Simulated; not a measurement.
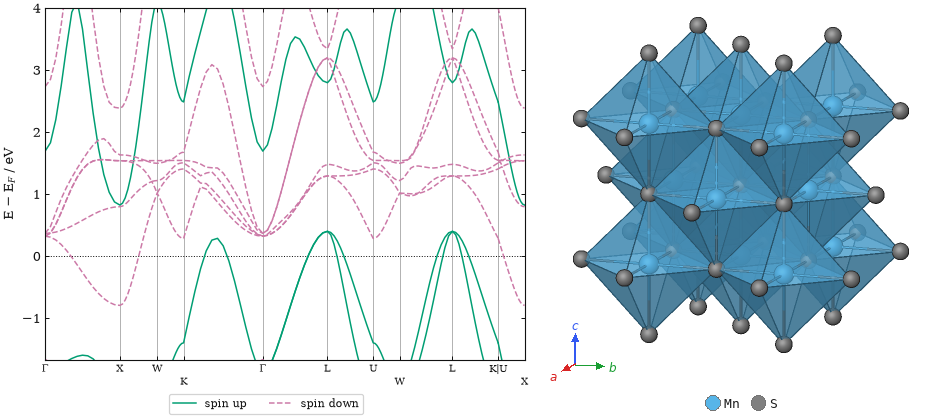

Band structure, beside the structure. Energies are counted from the Fermi level.

Structure: rocksalt MnS, space group Fm-3m, 2 atoms in the primitive cell; cubic a = 5.209 Å.

Level of theory: PBE, built-in PAW, collinear spin, ferromagnetic start, no spin-orbit coupling, 9×9×9 k mesh, 420 eV cutoff, Fermi-Dirac smearing of 0.05 eV.

Q: Metal, semiconductor or insulator?

A: A metal: 2 spin-up and 1 spin-down bands cross the Fermi level along this path.

Q: On which lines of the path do bands cross the Fermi level?

A: Bands cross the Fermi level on Γ–X, X–W, K–Γ, Γ–L, L–U, W–L, L–K and U–X, and not on W–K and U–W.

The run ends ferromagnetic, with 4.71 μB a cell. A cell with one magnetic atom can't hold antiferromagnetic order, which such compounds often take. Semilocal functionals can close the gap of such a compound with an open d shell, so a metal here doesn't prove that the real material is one.

Timing: the PBE band structure behind this (2 atoms in its input) took 5.3 s on 2 threads of Arm Neoverse V1, with a peak memory of 0.33 GiB. The host was shared, and the program was a development build.
